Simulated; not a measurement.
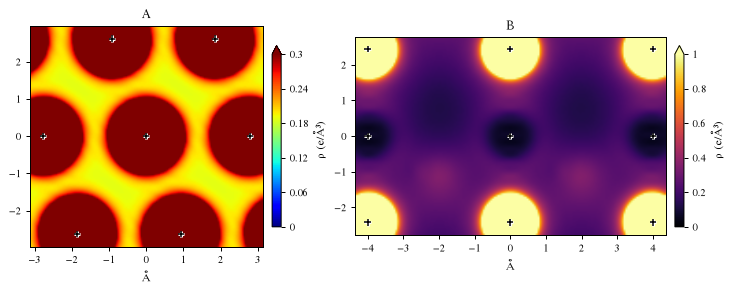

The valence electron density of 2 systems, each on a plane through atoms (crosses mark nuclei in the plane).

These are results of DFT PBEsol, scalar-relativistic, plane waves, PAW, not measurements.

System 1: Ti, the (010) plane of the calculation cell. Space group Im-3m; computed without spin polarisation.

```
Ti
1.0
     3.21023    3.21023   -3.21023
    -3.21023   -3.21023   -3.21023
    -3.21023    3.21023    3.21023
Ti
8
Direct
  0.00000 0.50000 0.00000
  0.50000 0.50000 0.00000
  0.00000 0.50000 0.50000
  0.50000 0.50000 0.50000
  0.00000 0.00000 0.00000
  0.50000 0.00000 0.00000
  0.00000 0.00000 0.50000
  0.50000 0.00000 0.50000
```

System 2: Al3Ni2, the (100) plane of the conventional cell. Space group P-3m1; a cell that goes back to a database of computed crystals (as listed there, or changed since), not necessarily the ambient phase; computed without spin polarisation.

```xyz
5
Lattice="4.0031 0.0000 0.0000 -2.0016 3.4668 0.0000 0.0000 0.0000 4.8595" Properties=species:S:1:pos:R:3 pbc="T T T"
Al    0.0000    0.0000    0.0000
Al    0.0000    2.3112    3.1479
Al    2.0016    1.1556    1.7116
Ni    0.0000    2.3112    0.7074
Ni    2.0016    1.1556    4.1521
```

Match each panel to its system.

Panel A is system 1, Ti: the plane holds Ti. Ti–Ti (2.78 Å): ρ is about 0.2 e/Å³ halfway. Panel B is system 2, Al3Ni2: the plane holds Al and Ni. Al–Ni (2.42 Å): ρ at the midpoint is about 0.34 e/Å³.

Wall time of the runs: PBEsol single point (8 atoms), 8.7 s on 2 threads; PBEsol cell relaxation (5 atoms), 57 s on one thread. They ran on Arm Neoverse V2. Launch command of the longer: `dft run input.yaml --threads 1 --pin off --max-ram 2560MiB --backend cpu --events-out ev --progress --plain --runs-dir out`. Each time covers all that its run computed. The hosts were shared, so the times are rough. The program was a development build.
